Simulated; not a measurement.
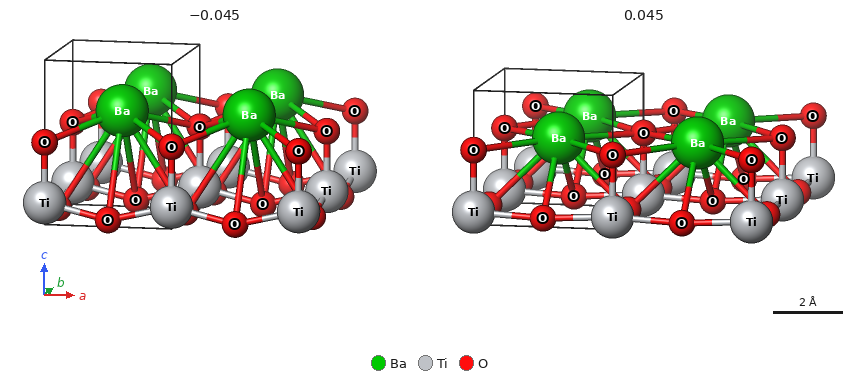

Solid BaTiO₃ (set up in P4mm), under biaxial strain in the a–b plane (c and atoms relaxed), with energies (extrapolated to zero smearing) counted from the relaxed crystal, which is the row at zero. The picture shows the first and the last member. The picture is a ball-and-stick view of the cell of the calculation, repeated 2 × 2 × 1 with one cell outlined, seen slightly off an axis.

Computed with an electronic-structure code: DFT PBE, scalar-relativistic, plane waves, PAW. (plane-wave cutoff 420 eV; k-point mesh 8 × 8 × 6; occupations gaussian; smearing width 0.02 eV; no spin polarisation; force threshold 0.008 eV/Å)

| strain | energy (meV/atom) | a (Å) | c (Å) | band gap (eV) |
| --- | --- | --- | --- | --- |
| −0.045 | 28.37 | 3.806 | 4.871 | 1.95 |
| −0.03 | 14.98 | 3.866 | 4.569 | 1.92 |
| −0.015 | ? | ? | ? | ? |
| 0.0 | 0.00 | 3.985 | 4.200 | 1.84 |
| 0.015 | 4.35 | 4.045 | 4.106 | 1.81 |
| 0.03 | 17.10 | 4.105 | 4.032 | 1.77 |
| 0.045 | 37.66 | 4.165 | 3.973 | 1.72 |

Question: Estimate the missing row from the others, and compare with the calculation.

Answer: A parabola through three neighbouring rows (−0.045, −0.03, 0.0) gives, with Lagrange weights, (−0.3333)(28.37) + (1.0000)(14.98) + (0.3333)(0.00) = 5.52 meV/atom. The calculation gives 4.11 meV/atom (a = 3.926 Å, c = 4.340 Å). The estimate is 1.41 meV/atom too high. The miss is large: three rows don't fix the curve here, or the series isn't smooth. For the gap a parabola through the rows −0.045, −0.03, 0.0 gives 1.88 eV, and the calculation 1.88 eV (semilocal gaps, lower than measured ones as a rule). From the first member to the last: O–Ti 3.085 → 2.141 Å, Ba–O 3.503 → 2.921 Å, Ba–O 2.783 → 2.947 Å. New bonds form: O–Ti (3.09 → 2.14 Å).

The whole series:

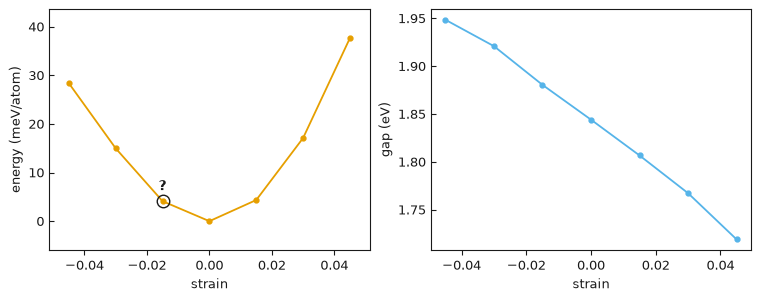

Wall times with 5 atoms in the input, where recorded: PBE single point, 7 s; PBE cell relaxation (6 runs), 1.7 to 3.3 min each. They ran on one thread of Intel Xeon Platinum 8488C (Sapphire Rapids). Launch command: `dft run input.yaml --threads 1 --pin off --max-ram 2560MiB --backend cpu --events-out ev --progress --plain --runs-dir out`. Each time covers all that its run computed. The hosts were shared with other jobs. The program was a development build.
